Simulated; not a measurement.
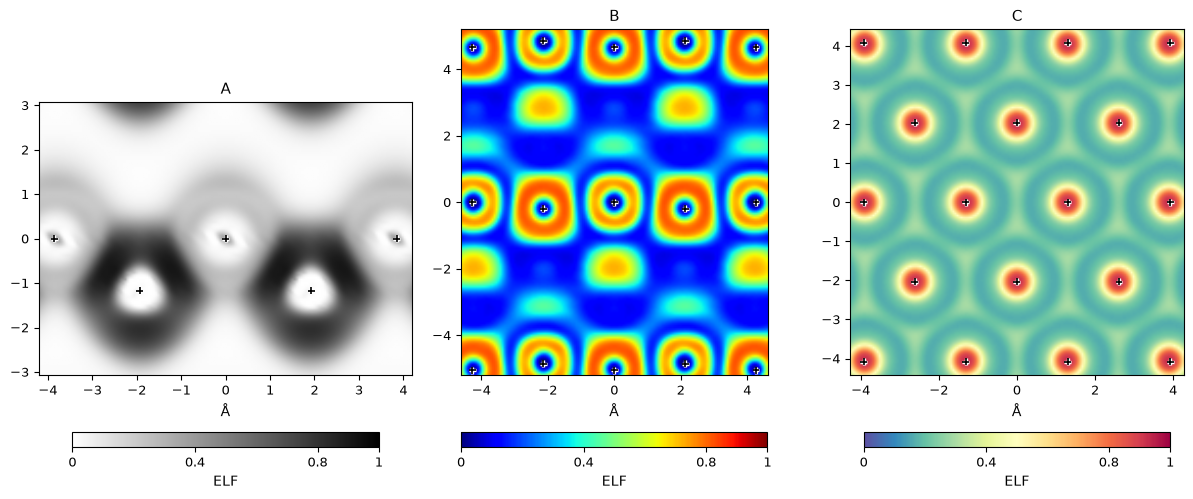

The electron localisation function of 3 systems, each on a plane through atoms (crosses mark nuclei in the plane).

The calculation used DFT r2SCAN, scalar-relativistic, plane waves, PAW.

System 1: GaP, the (010) plane of the conventional cell. Space group Imm2; changed on purpose from its base cell (all P atoms moved +0.188 Å, as atom 2 along Cartesian [1 0 0]); not relaxed (largest force 1.9 eV/Å).

```
CELL_PARAMETERS angstrom
0.00000 -2.72525 -2.72525
0.00000 2.72525 -2.72525
5.45050 0.00000 0.00000
ATOMIC_POSITIONS crystal
Ga 0.50000 0.50000 0.50000
Ga 0.00000 0.00000 0.00000
P 0.50000 0.00000 0.78440
P 0.00000 0.50000 0.28440
```

System 2: Ta4N5, the (110) plane of the conventional cell. Space group I4/m; a cell that goes back to a database of computed crystals (as listed there, or changed since), not necessarily the ambient phase; computed without spin polarisation.

System 3: Cu, the (110) plane of the conventional cell. Space group I4/mmm; a structure from a database of computed crystals, not necessarily the ambient phase; changed on purpose from its base cell (strain +0.000 along x and y, -0.050 along z, atoms carried along); computed pressure about 10 GPa in this cell; computed without spin polarisation.

```
Cu
1.0
     2.88559    0.00000    0.00000
     0.00000    2.88559    0.00000
     0.00000    0.00000    2.61455
Cu
2
Direct
  0.00000 0.00000 0.00000
  0.50000 0.50000 0.50000
```

### Which map belongs to which system?

Panel A is system 1, GaP: the plane holds Ga and P. Ga–P (2.26 Å): the ELF peaks at about 0.90 between the atoms, as expected for a shared electron pair. Panel B is system 2, Ta4N5: the plane holds Ta and N. Ta–N (2.14 Å): the ELF peaks at about 0.80 in the valence shell of N, 0.6 Å from its nucleus, and is about 0.20 at the midpoint; no shared electron pair shows on this line. Panel C is system 3, Cu: the plane holds Cu. Cu–Cu (2.42 Å): the ELF is about 0.20 at the midpoint: no localised pair shows between them.

Wall times: r2SCAN single point (2 runs), 12 to 20 s each on one thread of Intel Xeon Platinum 8488C (Sapphire Rapids); r2SCAN cell relaxation (9 atoms), 8.6 min on 2 threads of Intel Xeon at 2.5 GHz (Skylake/Cascade Lake). Launch command of the longest: `dft run input.yaml --threads 2 --pin off --max-ram 5120MiB --backend cpu --events-out ev --progress --plain --runs-dir out`. Each time covers all that its run computed. The hosts were shared, so the times are rough. The program was a development build.
